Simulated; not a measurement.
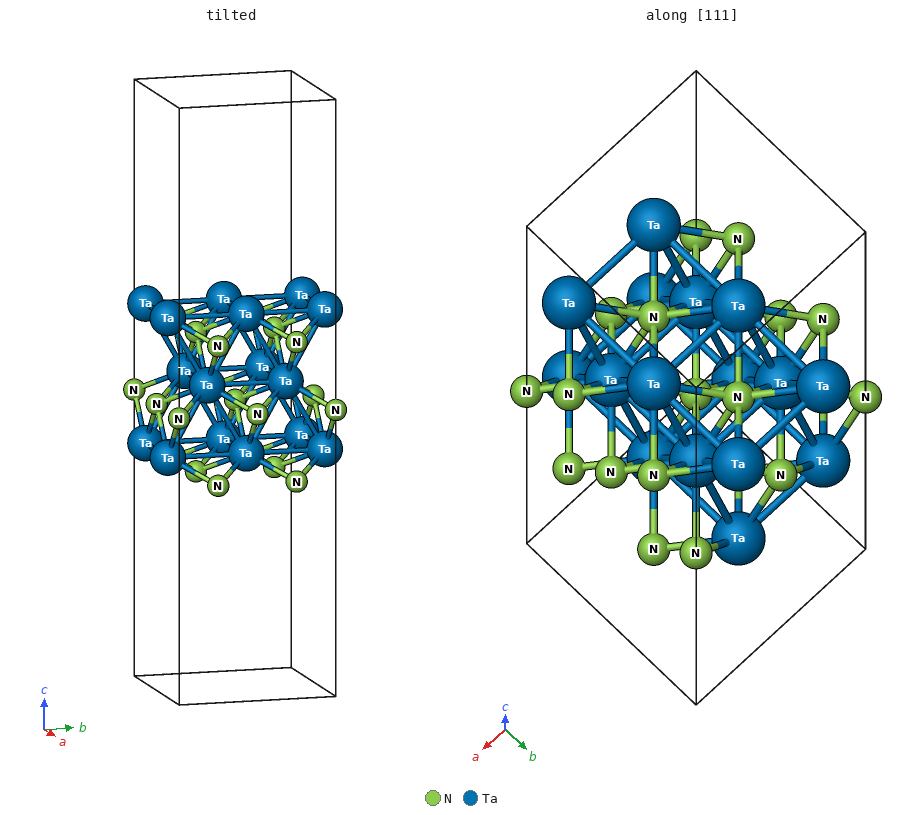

A ball-and-stick picture of a crystal structure, seen slightly off an axis and along [111]. The simulation cell is outlined; an atom on or near a face, edge or corner is repeated at each equivalent position. Cell: a = 5.796 Å, b = 5.900 Å, c = 21.962 Å, α = 90.00°, β = 90.00°, γ = 90.00°.

Give a description of the structure.

The material is TaN. Counting shared atoms by their share gives 12 Ta, 12 N, or 24 atoms. Ta takes three kinds of site: four a cell with six N and six Ta (about 2.2 Å to N, 2.9 to 3.0 Å to Ta); four a cell with eight Ta and six N (about 2.9 to 3.0 Å to Ta, 2.2 Å to N); four a cell with six Ta and four N (about 2.9 to 3.0 Å to Ta, 2.2 Å to N). N takes three kinds of site: four a cell with four Ta at about 2.2 Å; four a cell with six Ta in a trigonal prismatic arrangement at about 2.2 Å; four a cell with six Ta in a trigonal prismatic arrangement at about 2.2 Å. The contacts within bonding distance build TaN layers parallel to (001).

Provenance: a structure based on an entry of the Crystallography Open Database, from which, or from its relaxed cell, a slab was cut. The atoms were relaxed in a fixed cell with DFT PBE, scalar-relativistic, plane waves, PAW, but for twelve held in place.

Some atoms or directions were held in place while the rest relaxed, and force components of up to 3.3 eV/Å remain.

A run of the PBE relaxation behind this (24 atoms in its input) took 50 s on 4 threads of Intel Xeon Platinum 8259CL (Skylake/Cascade Lake), with a peak memory of 1.9 GiB. Launch command: `dft run input.yaml --threads 4 --pin off --max-ram 10240MiB --backend cpu --events-out ev --progress --plain --runs-dir out`. The host was shared, so the time is rough. The program was a development build.
